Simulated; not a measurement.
CsVI3

Space group P6_3/mmc; not relaxed (largest force 0.6 eV/Å); spin-polarised. Net moment 6.0 μB in the 10-atom cell of the calculation; not all magnetic orders were tried. Another magnetic order may lie lower.

```cif
data_structure
_symmetry_space_group_name_H-M 'P 1'
_symmetry_Int_Tables_number 1
_cell_length_a 8.1240
_cell_length_b 8.1240
_cell_length_c 6.7740
_cell_angle_alpha 90.000
_cell_angle_beta 90.000
_cell_angle_gamma 120.000
_cell_volume 387.18
loop_
_atom_site_label
_atom_site_type_symbol
_atom_site_fract_x
_atom_site_fract_y
_atom_site_fract_z
_atom_site_occupancy
Cs1 Cs 0.33333 0.66667 0.25000 1
Cs2 Cs 0.66667 0.33333 0.75000 1
V1 V 0.00000 0.00000 0.00000 1
V2 V 0.00000 0.00000 0.50000 1
I1 I 0.16900 0.83100 0.75000 1
I2 I 0.33800 0.16900 0.25000 1
I3 I 0.16900 0.33800 0.75000 1
I4 I 0.83100 0.16900 0.25000 1
I5 I 0.66200 0.83100 0.75000 1
I6 I 0.83100 0.66200 0.25000 1
```

Level of theory: DFT PBE, scalar-relativistic, plane waves, PAW.

**What will a map of ρ − Σ ρ(atoms) show?**

I–V (2.92 Å): Δρ is +0.03 e/Å³ at the midpoint. V–V (3.39 Å): Δρ is −0.011 e/Å³ at the midpoint. Over the whole cell, outside the masked cores, the largest gain lies at the edge of the masked core of V, and the largest loss lies there too, in other directions. The rearranged charge, half the integral of |Δρ|, is about 0.15 e an atom. Bader charges: Cs +0.83, V +1.10 and I −0.64 e.

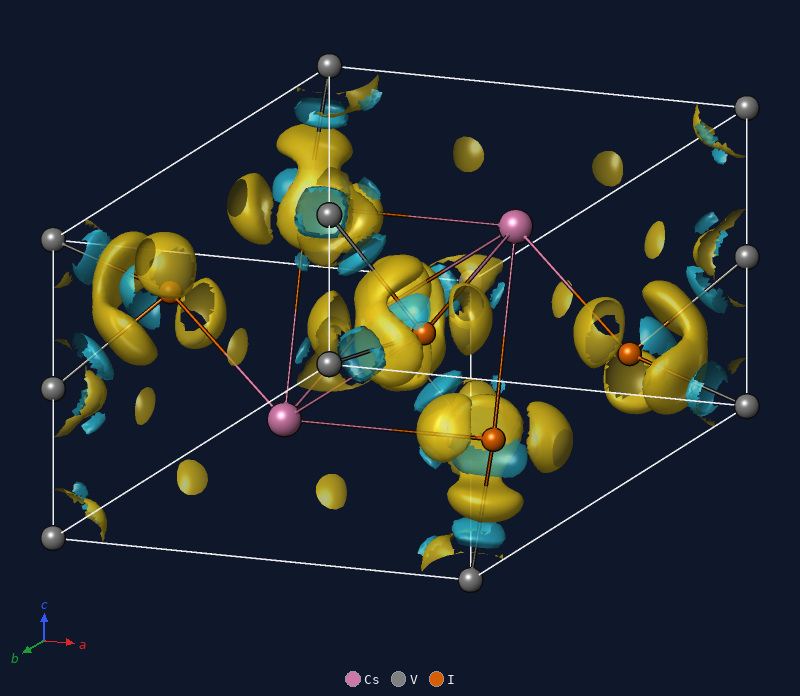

Computed deformation density: yellow surfaces at +0.015 and cyan ones at −0.015 e/Å³, in the conventional cell seen at an oblique angle (the regions close to the nuclei are left out).

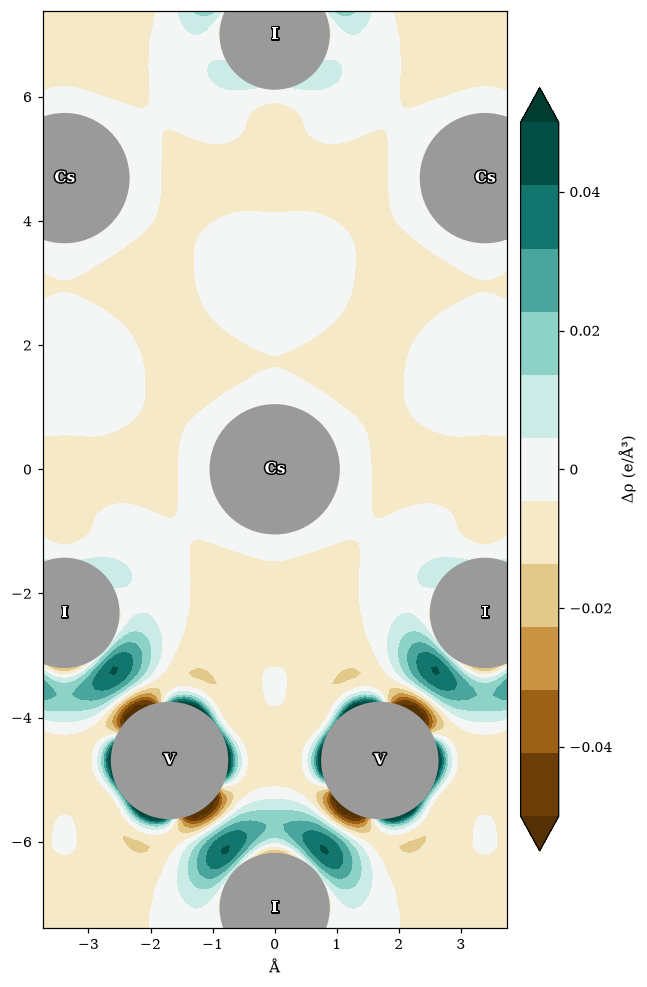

Computed deformation density: a map on the (110) plane of the conventional cell, with grey discs over the atomic cores.

Cores are masked to 1.0 Å (Cs), 0.9 Å (V) and 0.9 Å (I).

In a PAW calculation such maps are meaningful between the atoms, not at the nuclei.

The SCF state may not be the lowest one: other magnetic or orbital orders weren't excluded.

The run took 3.2 min on 2 threads of Arm Neoverse N1, on a shared host, peak memory 1.5 GiB.
